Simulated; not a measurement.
System: I, space group Fmmm (No. 69), 1 atom in the primitive cell.

```
I
1.0
     0.00000    2.36560    3.90984
     2.19225    0.00000    3.90984
     2.19225    2.36560    0.00000
I
1
Direct
  0.00000 0.00000 0.00000
```

Level of theory: r2SCAN, all-electron LAPW, no spin polarisation, no spin-orbit coupling, 9×9×9 k mesh, Fermi-Dirac smearing of 0.05 eV.

What will the band structure look like? The path is Γ–Y–C–D–X–Γ–Z–D1.

A metal: 2 bands cross the Fermi level along this path. Bands cross the Fermi level on Γ–Y, C–D, X–Γ and Z–D1, and not on Y–C, D–X and Γ–Z. At Y the nearest levels lie 0.62 eV below and 4.36 eV above the Fermi level.

An odd number of electrons without spin polarisation forces a metal. Spin-orbit coupling is left out, which matters for I. Bands are joined in order of energy, so crossings between the computed points show as kinks or gaps. In reduced coordinates of the cell that was run, Y is (0.5, 0, 0.5), C is (0.5, 0.114, 0.614), D is (0.05, 0.5, 0.55), X is (0, 0.5, 0.5), Z is (0.5, 0.5, 0) and D1 is (0.95, 0.5, 0.45).

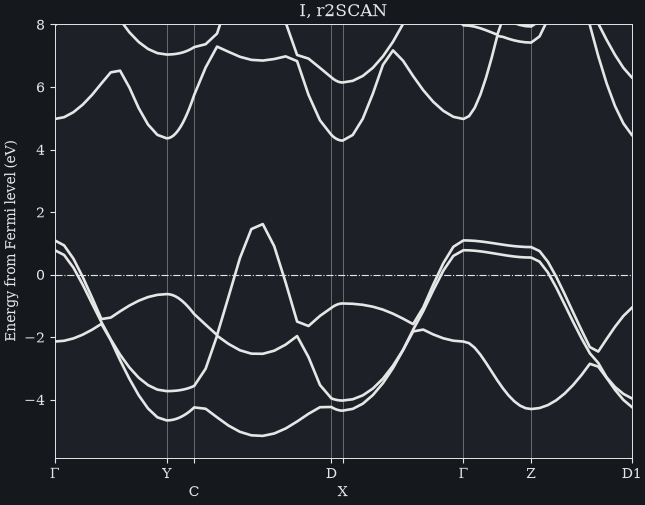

Band structure. Energies are counted from the Fermi level. The path runs straight from each named point to the next.

Cost: the r2SCAN band structure behind this took 12 s (wall time) on one thread of Arm Neoverse V2, with a peak memory of 0.31 GiB. Launch command: `dft run input.yaml --threads 1 --pin off --max-ram 3072MiB --backend cpu --events-out ev --progress --plain --runs-dir out`. The host was shared with other jobs. The program was a development build.
